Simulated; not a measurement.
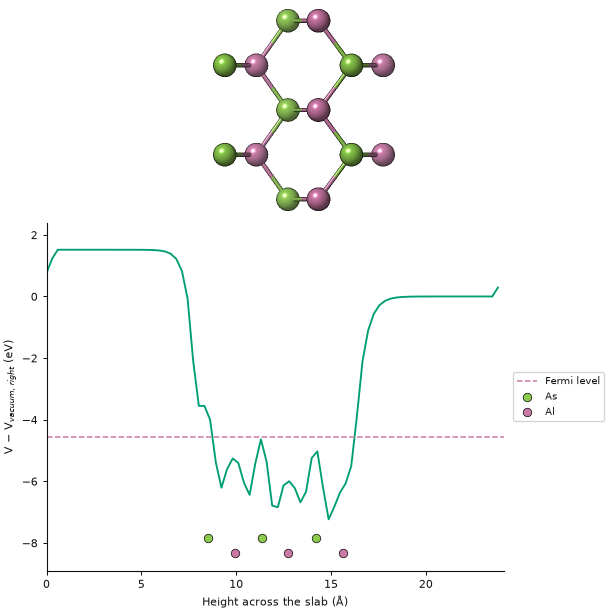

Plane-averaged electrostatic potential energy of an electron across the slab; circles at the bottom mark the heights of the atoms (positions after relaxation). The structure is drawn too.

Calculation on a (100) slab cut from AlAs (F-43m), ended by Al above and As below, 6 atoms in the cell.

Method: DFT PBEsol, scalar-relativistic, plane waves, PAW, no spin polarisation, 7×7×1 k mesh, 420 eV cutoff.

> What is the work function?

The work function is 4.55 eV at the right face and 6.06 eV at the left.

> How thick are slab and vacuum?

The outermost atoms are 7.1 Å apart, which leaves 17.0 Å of vacuum in a cell 24.1 Å high.

> Do the two faces differ, and what does that say about the slab's dipole?

The vacuum level is 1.52 eV higher at the left than at the right, so the slab carries a dipole along its normal; the ramp in the vacuum, at or near the edge of the plot, is the dipole correction that keeps each side flat.

Time and hardware: a run of the PBEsol relaxation behind this (6 atoms in its input) took 16 s on 2 threads of Intel Xeon 6975P-C (Granite Rapids), with a peak memory of 0.67 GiB. The host was shared with other jobs. The program was a development build.
